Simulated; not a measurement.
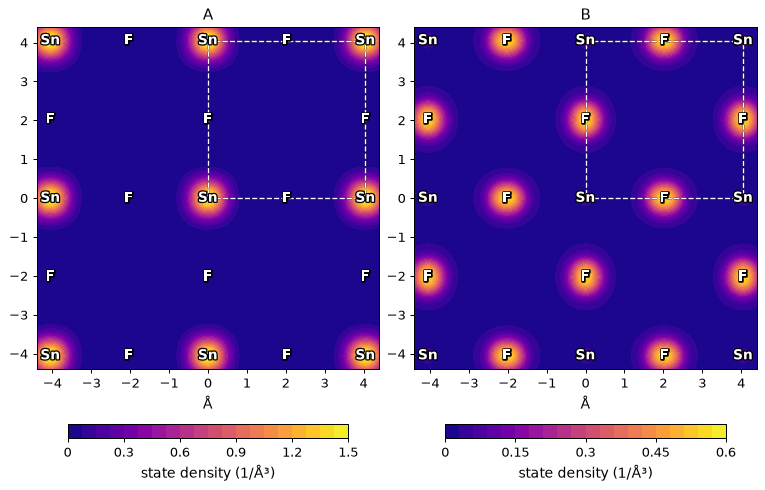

SnF$_{4}$: densities of the states in two energy windows, on the (001) plane of the conventional cell.

Space group I4/mmm; not relaxed (largest force 0.6 eV/Å); the calculation finds a residual pressure of about 8 GPa at this fixed cell.

Computed with DFT PBE, scalar-relativistic, plane waves, PAW.

The plotted fields are those of the smooth pseudo-waves, so they aren't physical inside the PAW spheres.

**Match the panels to the energy ranges (zero at the valence-band maximum): −19.5 to −17.1 eV and −5.1 to −2.6 eV.**

Panel A: −19.5 to −17.1 eV, a separate group of bands (semicore or deep states), mainly Sn 4d (85 %) and F 2s (10 %).
Panel B: −5.1 to −2.6 eV, the middle third of the upper valence band, mainly F 2p (90 %).
The characters are Löwdin shares on a minimal set of atomic orbitals.

The run took 5.2 s on 2 threads of Arm Neoverse N1, on a shared host, peak memory 0.37 GiB.
